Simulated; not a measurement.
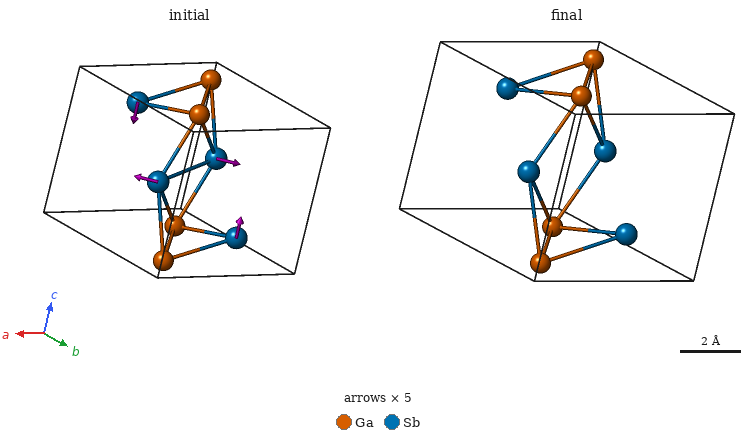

The structure of crystalline GaSb$_{2}$ (a generated structure, set up in I4/mcm) (coarse preliminary run) before (left) and after (right) a relaxation, at one scale. The purple arrows give the displacements (the part carried along by the change of the cell is left out), magnified 5 times.

The picture is a ball-and-stick view of the cell of the calculation, seen from a free direction.

Case: V → Ga on all its sites, cell and atoms relaxed.

Method: DFT PBEsol, scalar-relativistic, plane waves, PAW.

The input:
```yaml
crystal:
  lattice:
    - [-3.0969735145, 3.0969735145, 2.619234924]
    - [3.0969735145, -3.0969735145, 2.619234924]
    - [3.0969735145, 3.0969735145, -2.619234924]
  atoms:
    - { symbol: Ga, position: [0.25, 0.25, 0.0] }
    - { symbol: Ga, position: [0.75, 0.75, 0.0] }
    - { symbol: Sb, position: [0.6571991861, 0.1571991861, 0.8143983722] }
    - { symbol: Sb, position: [0.1571991861, 0.3428008139, 0.5] }
    - { symbol: Sb, position: [0.3428008139, 0.8428008139, 0.1856016278] }
    - { symbol: Sb, position: [0.8428008139, 0.6571991861, 0.5] }
basis:
  ecutwfc: 420
kpoints:
  mp_grid: { grid: [6, 6, 6] }
hamiltonian:
  xc: pbesol
scf:
  occupations: { method: gaussian, width: 0.1 }
output:
  forces: true
  stress: true
  eigenvalues: true
relax:
  adjacent_minimum: "off"
  f_tol: 0.05
  max_steps: 60
  cell: { stress_tol: 0.5 }
```

Launched with:
```bash
dft run input.yaml --threads 1 --pin off --max-ram 2560MiB --backend cpu --events-out ev --progress --plain --runs-dir out
```

### What changed between the two?

Over 7 accepted moves (9 points after the start) the energy falls by 841 meV per atom. The largest force component goes from 0.35 to 0.017 eV/Å. Pressure: 50.14 GPa at the start and −0.02 GPa at the end. The SCF was repeated twice at an unchanged geometry on a basis and grid sized afresh for the cell, which shifted the energy by 17.3 meV per atom at most. The largest moves relative to the cell, 0.17 Å, are those of Sb3, Sb4, Sb5 and Sb6. Sb6 goes along [1 −1 0]. Ga stays in place. The drawn cell changes as follows: a = b = c 5.103 → 5.826 Å (+14.2 %), α 105.3° → 102.8°, β 105.3° → 102.8°, γ 118.2° → 123.8°; the volume changes by +44.3 %. Near-neighbour distances that change, for instance: Sb3–Sb5 3.083 → 3.550 Å, Ga1–Sb3 2.678 → 3.123 Å, Sb3–Sb5 (another image) 2.754 → 2.888 Å, Ga1–Ga2 2.619 → 2.745 Å. Among the angles between lasting bonds that change: Ga1–Sb4–Ga1 144.7° → 137.8°, Ga1–Sb4–Sb6 107.7° → 111.1°. The space group stays I4/mcm (No. 140).

Cost: the PBEsol cell relaxation behind this (6 atoms in its input) took 1.8 min of wall time on one thread of Arm Neoverse V2, with a peak memory of 0.5 GiB. The host was shared with other jobs. The program was a development build.
